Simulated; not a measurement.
## Two runs on ZnGa2O4

System: ZnGa2O4 (Fd-3m, 14 atoms in the cell).
Method of run 1: DFT, HSE06, plane waves, PAW, no spin polarisation.

The structure derives from a Materials Project entry. The geometry comes from this level: r2SCAN. Text and figures count atoms from 1; the logs count them from 0 in places.

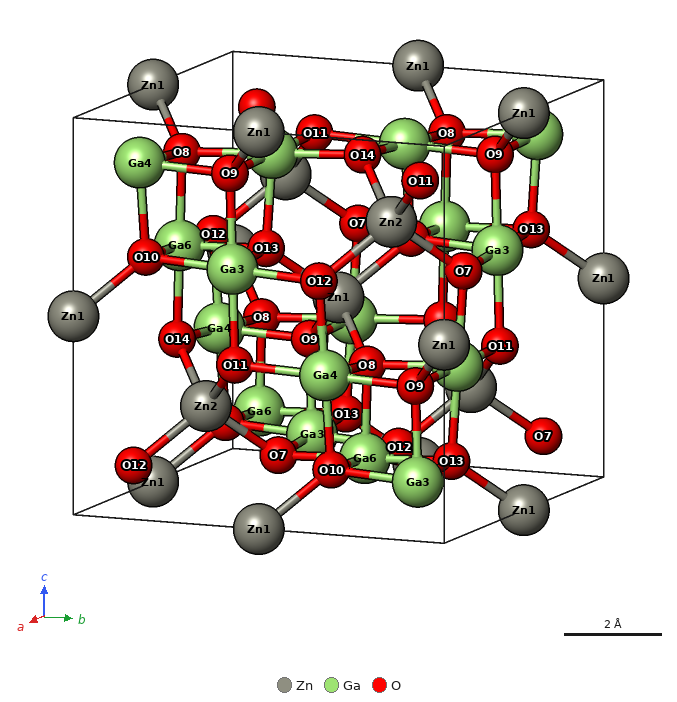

Figure 1. The structure (ball-and-stick view of the cell 4 times as large as that of the calculation, set on its symmetry axes, seen slightly off an axis; atoms are numbered from 1 in the order of the input).

**The input, run 1**
```yaml
crystal:
  lattice:
    - [0.0, 4.1640583738, 4.1640583738]
    - [4.1640583738, 0.0, 4.1640583738]
    - [4.1640583738, 4.1640583738, 0.0]
  atoms:
    - { symbol: Zn, position: [0.5, 0.5, 0.5] }
    - { symbol: Zn, position: [0.75, 0.75, 0.75] }
    - { symbol: Ga, position: [0.125, 0.125, 0.625] }
    - { symbol: Ga, position: [0.125, 0.625, 0.125] }
    - { symbol: Ga, position: [0.625, 0.125, 0.125] }
    - { symbol: Ga, position: [0.125, 0.125, 0.125] }
    - { symbol: O, position: [0.886595586, 0.3402132421, 0.886595586] }
    - { symbol: O, position: [0.363404414, 0.363404414, 0.9097867579] }
    - { symbol: O, position: [0.363404414, 0.363404414, 0.363404414] }
    - { symbol: O, position: [0.9097867579, 0.363404414, 0.363404414] }
    - { symbol: O, position: [0.886595586, 0.886595586, 0.886595586] }
    - { symbol: O, position: [0.3402132421, 0.886595586, 0.886595586] }
    - { symbol: O, position: [0.363404414, 0.9097867579, 0.363404414] }
    - { symbol: O, position: [0.886595586, 0.886595586, 0.3402132421] }
kpoints:
  mp_grid: { grid: [4, 4, 4] }
  band_path:
    path:
      - [0.0, 0.0, 0.0]
      - [0.5, 0.0, 0.5]
      - [0.625, 0.25, 0.625]
      - [0.375, 0.375, 0.75]
      - [0.5, 0.5, 0.5]
      - [0.5, 0.25, 0.75]
      - [0.0, 0.270833, -0.270833]
    npoints: 1
hamiltonian:
  xc: hse06
scf:
  occupations: { method: fixed }
  n_extra_bands: 7
output:
  forces: true
  stress: true
  eigenvalues: true
```

Launched with:
```bash
dft run input.yaml --threads 8 --pin off --max-ram 20275MiB --backend cpu --events-out ev --progress --plain --runs-dir out
```

Hardware: 8 threads of Arm Neoverse V1, 24 GiB of memory available, shared host.

**Output, shortened to warnings, some set-up lines, iterations and results (run 1)**
```
Warning: output.stress: scf.convergence.dr2_threshold = 1e-7 eV (the SCF's general default) is looser than the 1.4e-9 eV advised for a printed stress (1e-10 eV for each atom of the cell: 14). What an SCF threshold leaves in a stress goes as its square root, and in the free energy as the threshold itself, and one threshold admits the most on a small cell: of the crystals measured, under no hybrid …
Warning: output.stress: scf.exx.energy_threshold = 1e-6 eV is looser than the 1.4e-7 eV advised for a stress under a hybrid functional (1e-8 eV for each atom of the cell: 14). Every SCF of the exchange loop can meet its threshold on dr2 while the loop round them stops early: no threshold on dr2 bounds what that leaves in the stress. Set scf.exx.energy_threshold to 1.4e-7 eV or tighter. The …
Basis set: ecut = 420 eV, 2741 PW (Γ), exchange–correlation on 80×80×80 points (8 copies of the dense FFT grid, shifted against one another)
Symmetry: 48 space group operations
k-points: 8 of 64
Initial density: superposition of atomic densities (neutral atoms: chi_scale 0, normalization atom), corrected by the library's trained network
[...]
SCF iter   1: F=—  HF=-26314.310264 eV  |F-HF|=—  |Δ(HF+E_count)|=         —  Δρ=1.61e-3  dr2=2.16e-3  ethr=1.77e-3  ⟨swp⟩=8.0  Hψ=2546  notcnv=0
SCF iter   2: F=-26314.312718 eV  HF=-26314.312801 eV  |F-HF|=8.32e-5  |Δ(HF+E_count)|=   2.54e-3  Δρ=8.06e-4  dr2=4.61e-4  ethr=1.74e-6  ⟨swp⟩=5.1  Hψ=2211  notcnv=0
SCF 1 stopped early in 2 iterations: F = -26314.312718 eV  dr2 = 4.61e-4
SCF iter   1: F=—  HF=-26315.607042 eV  |F-HF|=—  |Δ(HF+E_count)|=         —  Δρ=2.05e-2  dr2=2.82e-1  ethr=3.72e-6  ⟨swp⟩=7.1  Hψ=2844  notcnv=0
SCF iter   2: F=—  HF=-26315.506326 eV  |F-HF|=—  |Δ(HF+E_count)|=   1.01e-1  Δρ=5.42e-3  dr2=2.41e-2  ethr=3.72e-6  ⟨swp⟩=4.0  Hψ=2284  notcnv=0
[... 10 lines ...]
SCF iter   5: F=-26315.566281 eV  HF=-26315.566281 eV  |F-HF|=1.56e-9  |Δ(HF+E_count)|=   6.44e-9  Δρ=8.59e-7  dr2=1.97e-9  ethr=6.20e-12  ⟨swp⟩=3.8  Hψ=1575  notcnv=0
SCF 3 converged in 5 iterations: F = -26315.566281 eV  dr2 = 1.97e-9
SCF iter   1: F=—  HF=-26315.566280 eV  |F-HF|=—  |Δ(HF+E_count)|=         —  Δρ=4.03e-6  dr2=1.47e-8  ethr=4.28e-10  ⟨swp⟩=4.1  Hψ=1355  notcnv=0
SCF iter   2: F=-26315.566280 eV  HF=-26315.566280 eV  |F-HF|=8.00e-11  |Δ(HF+E_count)|=   6.32e-9  Δρ=7.42e-7  dr2=8.42e-10  ethr=1.17e-11  ⟨swp⟩=4.0  Hψ=1752  notcnv=0
SCF 4 converged in 2 iterations: F = -26315.566280 eV  dr2 = 8.42e-10
  Residual-converged pass: ⟨swp⟩=2.2  Hψ=1130  notcnv=0  max |occ|·‖R‖ = 2.2e-6 eV (tolerance 2.3e-6 eV)  dr2=8.45e-10  dr2_onsite=2.71e-10  max |Δocc| = 0.0e0
hybrid outer 3: dexx = +3.154e-9 eV, tail = 2.27e-9 eV, Δε = 1.63e-4 eV (about 2.94e-5 eV left of the loop's levels), ΔF = 6.90e-5 eV/Å (tail 9.43e-5)
NSCF: frozen V_eff on 7 k-points
hybrid SCF converged: 3 outer / 14 inner (+2 warm-up), last move |dexx| = 3.15e-9 eV, tail = 2.27e-9 eV
Stability not checked: this state was not tested for a lower state beside it, because the functional holds exact exchange (a hybrid, or Hartree-Fock), whose exchange loop this test does not read (fock_operator; see scf.lower_state_search)
Free energy (F): -26315.566280 eV
Frozen-core exchange: fock
Harris-Foulkes:  -26315.566280 eV  (|F-HF|=8.00e-11)
Internal energy: -26315.566280 eV  (E = F + TS)
E sigma→0 (E₀):  -26315.566280 eV
Fermi energy:    7.051515 eV
--- Per-component energies (eV) ---
  E_band       = -220.847980
  E_kinetic    = 2142.022165
  E_local      = -12941.260480  (includes V_loc(G=0)·N_el)
  E_nonlocal   = 3364.953766
  E_hartree    = 5721.583047
  E_xc         = -906.491208
  E_vxc        = -861.701508  (∫ρ·V_xc dr)
  E_exx        = -434.845210  (= α·E_x^exact, valence–valence)
  E_paw        = -12737.203933  (= ΣΔE_a)
  E_vpaw       = -2498.355108  (= ΣTr[D̂ρ^β])
  E_aug_tail   = 0.019008  (compensation charges beyond the density's cutoff)
  E_ewald      = -10525.860474
  E_core_change = 1.517039  (= ΣΔE_core)
  E_smearing   = -0.000000  (= −TS)
  E_closure    = 0.000001  (closes the sum)
  Σ components = -26315.566280   (vs F -26315.566280, Δ=0.00e0)
--- Forces (eV/Å), atoms counted from 1 ---
  atom   1  Zn    -0.00000000     0.00000000     0.00000000
  atom   2  Zn     0.00000000    -0.00000000    -0.00000000
  atom   3  Ga    -0.00000000     0.00000000    -0.00000000
  atom   4  Ga    -0.00000000     0.00000000     0.00000000
  atom   5  Ga     0.00000000     0.00000000    -0.00000000
  atom   6  Ga    -0.00000000     0.00000000     0.00000000
  atom   7  O     -0.06684229     0.06684229    -0.06684229
  atom   8  O      0.06684229     0.06684229    -0.06684229
  atom   9  O     -0.06684229    -0.06684229    -0.06684229
  atom  10  O     -0.06684229     0.06684229     0.06684229
  atom  11  O      0.06684229     0.06684229     0.06684229
  atom  12  O      0.06684229    -0.06684229    -0.06684229
  atom  13  O      0.06684229    -0.06684229     0.06684229
  atom  14  O     -0.06684229    -0.06684229     0.06684229
  max |Σ_I F_I| component: 5.55e-17 eV/Å
--- Stress (GPa, compression-positive) ---
        0.369925      -0.000000       0.000000
       -0.000000       0.369925      -0.000000
[...]
```

Run 2 used a changed input.

**The two runs side by side**

| quantity | run 1 | run 2 |
| --- | --- | --- |
| outcome | converged | converged |
| free energy per atom (eV) | −1879.6833 | −1879.7546 |
| gap on the mesh (eV) | 4.40 | 5.11 |
| pressure (GPa) | 0.37 | 0.22 |
| largest force (eV/Å) | 0.116 | 0.113 |
| SCF iterations | 16 | 17 |
| irreducible k-points | 8 | 8 |
| plane waves at Γ | 2741 | 2741 |
| wall time (shared host) | 98 s | 99 s |

What was changed in the input?

The change (lines with − go, lines with + come):
```diff
-  xc: hse06
+  xc: pbe0
```

The total energies belong to different methods, so their difference says nothing on which is more stable or more accurate. The gap on the mesh goes from 4.40 to 5.11 eV. The functional changes from HSE06 to PBE0. The SCF takes 17 iterations against 16.

**Output, shortened to warnings, some set-up lines, iterations and results (run 2)**
```
Warning: output.stress: scf.convergence.dr2_threshold = 1e-7 eV (the SCF's general default) is looser than the 1.4e-9 eV advised for a printed stress (1e-10 eV for each atom of the cell: 14). What an SCF threshold leaves in a stress goes as its square root, and in the free energy as the threshold itself, and one threshold admits the most on a small cell: of the crystals measured, under no hybrid …
Warning: output.stress: scf.exx.energy_threshold = 1e-6 eV is looser than the 1.4e-7 eV advised for a stress under a hybrid functional (1e-8 eV for each atom of the cell: 14). Every SCF of the exchange loop can meet its threshold on dr2 while the loop round them stops early: no threshold on dr2 bounds what that leaves in the stress. Set scf.exx.energy_threshold to 1.4e-7 eV or tighter. The …
Basis set: ecut = 420 eV, 2741 PW (Γ), exchange–correlation on 80×80×80 points (8 copies of the dense FFT grid, shifted against one another)
Symmetry: 48 space group operations
k-points: 8 of 64
Initial density: superposition of atomic densities (neutral atoms: chi_scale 0, normalization atom), corrected by the library's trained network
[...]
SCF iter   1: F=—  HF=-26314.303637 eV  |F-HF|=—  |Δ(HF+E_count)|=         —  Δρ=1.54e-3  dr2=1.98e-3  ethr=1.77e-3  ⟨swp⟩=8.0  Hψ=2546  notcnv=0
SCF iter   2: F=-26314.306304 eV  HF=-26314.306285 eV  |F-HF|=1.90e-5  |Δ(HF+E_count)|=   2.65e-3  Δρ=7.58e-4  dr2=3.94e-4  ethr=1.60e-6  ⟨swp⟩=5.2  Hψ=2220  notcnv=0
SCF 1 stopped early in 2 iterations: F = -26314.306304 eV  dr2 = 3.94e-4
SCF iter   1: F=—  HF=-26316.573830 eV  |F-HF|=—  |Δ(HF+E_count)|=         —  Δρ=1.91e-2  dr2=2.46e-1  ethr=3.18e-6  ⟨swp⟩=7.1  Hψ=2861  notcnv=0
SCF iter   2: F=—  HF=-26316.488566 eV  |F-HF|=—  |Δ(HF+E_count)|=   8.53e-2  Δρ=5.22e-3  dr2=2.57e-2  ethr=3.18e-6  ⟨swp⟩=4.0  Hψ=2287  notcnv=0
[... 11 lines ...]
SCF iter   6: F=-26316.564633 eV  HF=-26316.564633 eV  |F-HF|=2.28e-9  |Δ(HF+E_count)|=   2.90e-9  Δρ=1.11e-6  dr2=1.12e-9  ethr=5.78e-12  ⟨swp⟩=4.0  Hψ=1882  notcnv=0
SCF 3 converged in 6 iterations: F = -26316.564633 eV  dr2 = 1.12e-9
SCF iter   1: F=—  HF=-26316.564632 eV  |F-HF|=—  |Δ(HF+E_count)|=         —  Δρ=3.34e-6  dr2=8.57e-9  ethr=5.06e-10  ⟨swp⟩=4.1  Hψ=1323  notcnv=0
SCF iter   2: F=-26316.564632 eV  HF=-26316.564632 eV  |F-HF|=2.00e-10  |Δ(HF+E_count)|=   2.34e-9  Δρ=9.94e-7  dr2=1.17e-9  ethr=6.22e-12  ⟨swp⟩=4.0  Hψ=1942  notcnv=0
SCF 4 converged in 2 iterations: F = -26316.564632 eV  dr2 = 1.17e-9
  Residual-converged pass: ⟨swp⟩=2.0  Hψ=950  notcnv=0  max |occ|·‖R‖ = 1.7e-6 eV (tolerance 2.0e-6 eV)  dr2=1.17e-9  dr2_onsite=3.21e-10  max |Δocc| = 0.0e0
hybrid outer 3: dexx = +3.774e-9 eV, tail = 3.04e-9 eV, Δε = 1.02e-4 eV (about 2.11e-5 eV left of the loop's levels), ΔF = 4.80e-5 eV/Å (tail 7.26e-5)
NSCF: frozen V_eff on 7 k-points
hybrid SCF converged: 3 outer / 15 inner (+2 warm-up), last move |dexx| = 3.77e-9 eV, tail = 3.04e-9 eV
Stability not checked: this state was not tested for a lower state beside it, because the functional holds exact exchange (a hybrid, or Hartree-Fock), whose exchange loop this test does not read (fock_operator; see scf.lower_state_search)
Free energy (F): -26316.564632 eV
Frozen-core exchange: fock
Harris-Foulkes:  -26316.564632 eV  (|F-HF|=2.00e-10)
Internal energy: -26316.564632 eV  (E = F + TS)
E sigma→0 (E₀):  -26316.564632 eV
Fermi energy:    6.654467 eV
--- Per-component energies (eV) ---
  E_band       = -272.799597
  E_kinetic    = 2142.105653
  E_local      = -12941.414760  (includes V_loc(G=0)·N_el)
  E_nonlocal   = 3367.281669
  E_hartree    = 5720.263879
  E_xc         = -872.241951
  E_vxc        = -834.185413  (∫ρ·V_xc dr)
  E_exx        = -486.494136  (= α·E_x^exact, valence–valence)
  E_paw        = -12721.427114  (= ΣΔE_a)
  E_vpaw       = -2474.143752  (= ΣTr[D̂ρ^β])
  E_aug_tail   = 0.019039  (compensation charges beyond the density's cutoff)
  E_ewald      = -10525.860474
  E_core_change = 1.203563  (= ΣΔE_core)
  E_smearing   = -0.000000  (= −TS)
  E_closure    = 0.000000  (closes the sum)
  Σ components = -26316.564632   (vs F -26316.564632, Δ=-3.64e-12)
--- Forces (eV/Å), atoms counted from 1 ---
  atom   1  Zn     0.00000000     0.00000000    -0.00000000
  atom   2  Zn     0.00000000     0.00000000     0.00000000
  atom   3  Ga    -0.00000000     0.00000000    -0.00000000
  atom   4  Ga    -0.00000000    -0.00000000     0.00000000
  atom   5  Ga    -0.00000000    -0.00000000    -0.00000000
  atom   6  Ga     0.00000000     0.00000000     0.00000000
  atom   7  O     -0.06507682     0.06507682    -0.06507682
  atom   8  O      0.06507682     0.06507682    -0.06507682
  atom   9  O     -0.06507682    -0.06507682    -0.06507682
  atom  10  O     -0.06507682     0.06507682     0.06507682
  atom  11  O      0.06507682     0.06507682     0.06507682
  atom  12  O      0.06507682    -0.06507682    -0.06507682
  atom  13  O      0.06507682    -0.06507682     0.06507682
  atom  14  O     -0.06507682    -0.06507682     0.06507682
  max |Σ_I F_I| component: 4.16e-17 eV/Å
--- Stress (GPa, compression-positive) ---
        0.220217       0.000000      -0.000000
        0.000000       0.220217       0.000000
[...]
```

For both runs: Warnings: the exchange loop's threshold is looser than advised for the stress; the SCF threshold is looser than advised for the printed stress.
